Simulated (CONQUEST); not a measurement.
**AlGaP2: single-point calculation at one volume of an equation of state**

AlGaP2 (P-4m2, 4 atoms in the cell), computed with Kohn-Sham DFT of a periodic cell, PBE, PseudoDojo NC PBE, no spin polarisation (CONQUEST 1.3).

The structure derives from a Materials Project entry. It belongs to a series of runs on one base structure; here: volume scaled by 1.06.

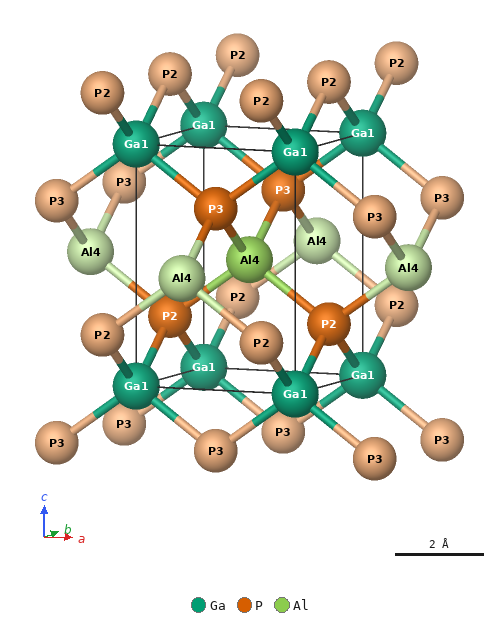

**Figure 1.** The structure as given in the input (ball-and-stick view of the cell of the calculation, seen slightly off an axis; neighbours outside the cell are drawn fainter; atoms are numbered from 1 in the order of the input).

The input
```
IO.Title AlGaP2
IO.Coordinates coords.dat
IO.FractionalAtomicCoords T
IO.Iprint 2
IO.Iprint_init 1
General.NumberOfSpecies 3
General.PseudopotentialType hamann
AtomMove.TypeOfRun static
AtomMove.FullStress T
Grid.PointsAlongX 40
Grid.PointsAlongY 40
Grid.PointsAlongZ 60
DM.SolutionMethod diagon
Diag.MPMesh T
Diag.GammaCentred T
Diag.MPMeshX 7
Diag.MPMeshY 7
Diag.MPMeshZ 5
Diag.kT 0.00183747
minE.SCTolerance 1e-6
SC.MaxIters 100
IO.AtomChargeOutput T
%block ChemicalSpeciesLabel
1 69.720 Ga
2 30.970 P
3 26.980 Al
%endblock
```

Hardware: 1 thread of AMD EPYC (Zen 5), 16 GiB of memory available, shared host.

Run as:
```bash
Conquest
```

Log
```
Simulation cell dimensions:     7.4480 a0 x     7.4480 a0 x    10.5118 a0

      Atomic coordinates (a0)
         Atom         X         Y         Z  Species
            1    0.0000    0.0000    0.0000        1
            2    0.0000    3.7240    2.6321        2
            3    3.7240    0.0000    7.8797        2
            4    3.7240    3.7240    5.2559        3

         Monkhorst-Pack mesh:   7 x   7 x   5 gamma-centred
        This calculation includes non-local pseudopotentials,
         with a maximum core radius of      8.23709393

    Job title: AlGaP2
    Job to be run: static calculation

    Ground state search:
      Support functions represented with PAO basis
      1:1 PAO to SF mapping
      Non-spin-polarised electrons
      Solving for the K matrix using diagonalisation
      Using Fermi-Dirac smearing

    Integration grid size:     40 x   40 x   60

    Integration grid spacing:  0.186 a0 x 0.186 a0 x 0.175 a0

    Number of species:  3
    --------------------------------------------------------
    |   #  mass (au)  Charge (e)  SF Rad (a0)  NSF  Label  |
    --------------------------------------------------------
    |   1     69.720      13.000        8.379   18  Ga     |
    |   2     30.970       5.000        7.076   13  P      |
    |   3     26.980       3.000        8.565   13  Al     |
    --------------------------------------------------------
          SCF tolerance:                 0.00000100
          SCF iterations:               100

    The functional used will be GGA PBE96

           radial cut-off to be used is taken to be max PAO cut-off radius for this species:    8.056976

           greatest ang. mom. for making density from PAOs:  2

           radial cut-off to be used is taken to be max PAO cut-off radius for this species:    6.725484

           greatest ang. mom. for making density from PAOs:  2

           radial cut-off to be used is taken to be max PAO cut-off radius for this species:    8.237094

           greatest ang. mom. for making density from PAOs:  2
    Minimum blocs/proc is     1500. Maximum blocs/proc is     1500
    set_atom_dens: In set_atomic_density, electrons :      26.000000000000
 matrix_size & matrix_size_padH =           57          57

    Screened ion int: energy:     -72.523654547504 Ha

    new_SC_potl: Starting.  Tolerance:  0.10000E-05

    PulayMixSC: Starting Pulay mixing, A_up =  0.500 A_dn =  0.500
    PulayMixSC: Spin non-polarised calculation.
          Harris-Foulkes Energy            :       -92.712227216216078 Ha
          (TS=0 as O(N) or entropic contribution is negligible)
          DFT Total Energy                 :       -92.666290426426016 Ha
          Total number of electrons        :        25.999999999999876
    PulayMixSC: Pulay iteration     1 residual:              0.39579E-02
          Harris-Foulkes Energy            :       -92.691538412335888 Ha
          (TS=0 as O(N) or entropic contribution is negligible)
          DFT Total Energy                 :       -92.689329714016239 Ha
          Total number of electrons        :        26.000023085712161
    PulayMixSC: Pulay iteration     2 residual:              0.15164E-02
          Harris-Foulkes Energy            :       -92.690920181206707 Ha
          (TS=0 as O(N) or entropic contribution is negligible)
          DFT Total Energy                 :       -92.690071777615543 Ha
          Total number of electrons        :        26.000036086357980
    PulayMixSC: Pulay iteration     3 residual:              0.68390E-03
          Harris-Foulkes Energy            :       -92.690845492022774 Ha
          (TS=0 as O(N) or entropic contribution is negligible)
          DFT Total Energy                 :       -92.690191865793594 Ha
          Total number of electrons        :        26.000045331531787
    PulayMixSC: Pulay iteration     4 residual:              0.23214E-03
          Harris-Foulkes Energy            :       -92.690639601106838 Ha
          (TS=0 as O(N) or entropic contribution is negligible)
          DFT Total Energy                 :       -92.690639310843423 Ha
          Total number of electrons        :        26.000046756399961
    PulayMixSC: Pulay iteration     5 residual:              0.32247E-04
          Harris-Foulkes Energy            :       -92.690639445576750 Ha
          (TS=0 as O(N) or entropic contribution is negligible)
          DFT Total Energy                 :       -92.690639442940935 Ha
          Total number of electrons        :        26.000047044363448
    PulayMixSC: Pulay iteration     6 residual:              0.30768E-05
          Harris-Foulkes Energy            :       -92.690639446693581 Ha
          (TS=0 as O(N) or entropic contribution is negligible)
          DFT Total Energy                 :       -92.690639448389547 Ha
          Total number of electrons        :        26.000047036660035
    PulayMixSC: Pulay iteration     7 residual:              0.92238E-06
    PulayMixSC: Reached SCF tolerance of  0.92238E-06 after      7 iterations
      | Number of electrons      =        26.000047
      |* band energy as 2Tr[K.H] =       -13.431047075032588 Ha
      |  screened ion-ion energy =       -72.523654547503540 Ha
      |  Ha correction           =         0.371402637720409 Ha
      |  XC correction           =        -7.107341634624571 Ha
      |* Harris-Foulkes energy   =       -92.690639446693581 Ha
      |* DFT total energy        =       -92.690639448389547 Ha
      |  estimated accuracy      =         0.000000001695966 Ha

    force: Forces on atoms (Ha/a0)
    force:  Atom   X              Y              Z
    force:     1   0.0000000000  -0.0000000000  -0.0000000000
    force:     2   0.0000000000   0.0000000000   0.0011256199
    force:     3   0.0000000000   0.0000000000  -0.0011256199
    force:     4   0.0000000000   0.0000000000  -0.0000000000

    force: Maximum force :        0.00112562(Ha/a0) on atom         3 in z direction
    force: Force Residual:        0.00079593 Ha/a0
    force: Total stress:          1.88318494     0.00000000     0.00000000 GPa
                             0.00000000     1.88318494     0.00000000
                             0.00000000     0.00000000     1.81994920
    force: Average pressure:     -1.86210636 GPa

    force: Finished force
    get_E_and_F: Change in energy during last step of electronic optimisation: -0.11168E-08

    BIBLIOGRAPHY: Please consider citing the following references in the conquest.bib file

    CONQUEST:         Bowler2002pt, Miyazaki2004, Nakata2020
    Basis:            Bowler2019
    DM:               Bowler:2006xr
    Pseudopotentials: Hamann2013, Bowler2019
    XC functional:    Perdew1996
```

File coords.dat
```
    7.4479880720     0.0000000000     0.0000000000
    0.0000000000     7.4479880720     0.0000000000
    0.0000000000     0.0000000000    10.5118050486
4
  0.0000000000   0.0000000000   0.0000000000 1 T T T
  0.0000000000   0.5000000000   0.2503912000 2 T T T
  0.5000000000   0.0000000000   0.7496088000 2 T T T
  0.5000000000   0.5000000000   0.5000000000 3 T T T
```

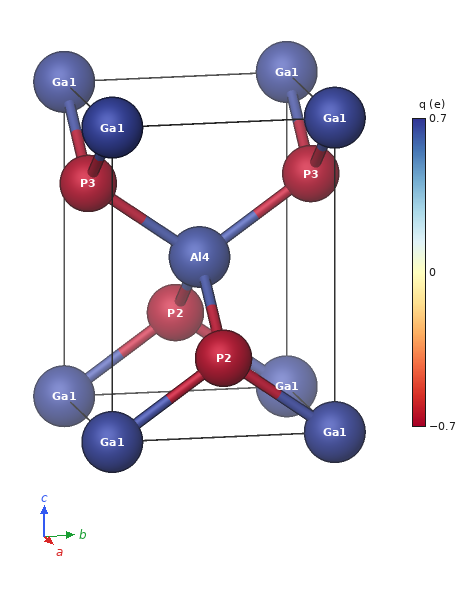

**Figure 2.** Mulliken charges, as the colour of each atom (ball-and-stick view of the cell of the calculation, seen slightly off an axis; atoms are numbered from 1 in the order of the input). By element: Ga +0.67, P −0.66 and Al +0.66 e.

Summary

```tsv
quantity	value
outcome	converged
space group (tolerance 0.01 Å)	P-4m2 (115)
electrons treated	26
free energy	−2522.2408 eV
Fermi energy	−4.790 eV
gap on the k-point mesh	1.66 eV
pressure	−1.86 GPa
largest force (length of the vector)	0.058 eV/Å
wall time	41 s
peak memory	0.78 GiB
```
